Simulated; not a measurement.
A periodic structure is given below.

```
In Sb
1.0
     5.68576    0.00000    0.00000
     0.00000    5.72026    0.00000
     0.00000    0.00000    3.18435
In Sb
2 2
Direct
  0.00000 0.00000 0.01371
  0.50000 0.50000 0.98629
  0.00000 0.50000 0.30119
  0.50000 0.00000 0.69881
```

> What crystal do these data define?

Its composition is InSb. The lattice is primitive orthorhombic and the space group Pmmn (No. 59). Cell content: 2 In, 2 Sb, that is 2 formula units.

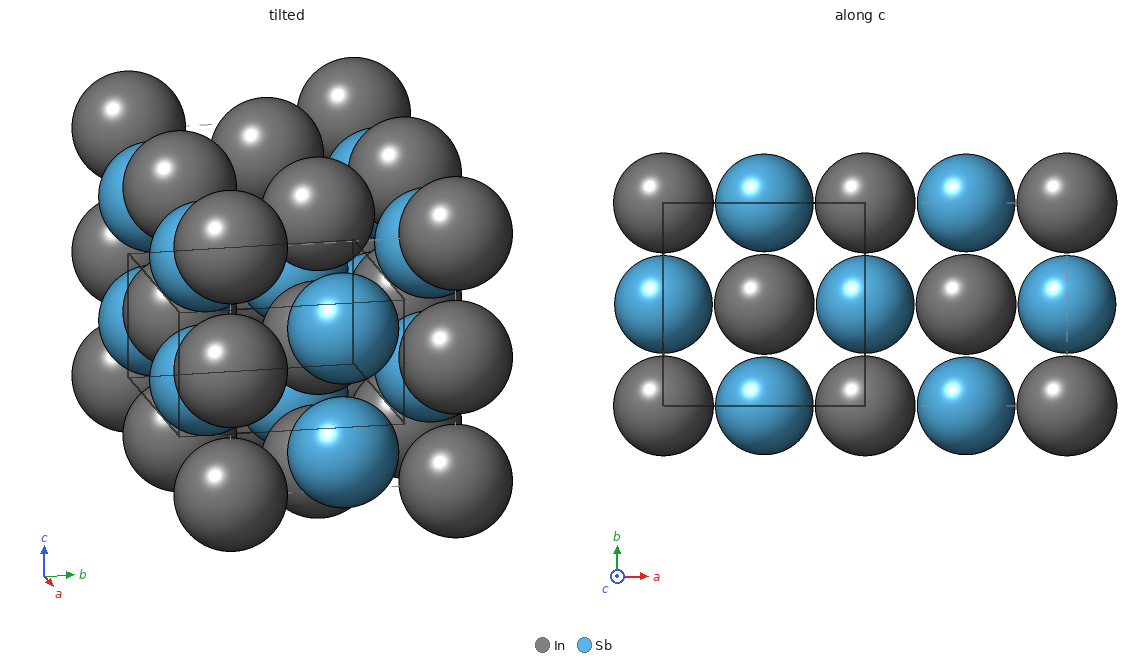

A space-filling picture of a crystal structure, seen slightly off an axis and along the c axis. The solid frame is a single conventional unit cell within a 2×1×2 block. Colours: indium grey, antimony blue.

Starting structure: a structure listed in the Materials Project. It was relaxed at fixed volume with DFT PBE, scalar-relativistic, plane waves, PAW.

At this level of theory the cell isn't at rest (compressed, at 5 GPa), so its distances can differ from those at equilibrium, the more so the softer the solid.

Run time: the PBE fixed-volume relaxation behind this (4 atoms in its input) needed 3.4 min (wall time) on one thread of Intel Xeon at 2.7 GHz, with a peak memory of 0.79 GiB. The host was shared with other jobs. The program was a development build.
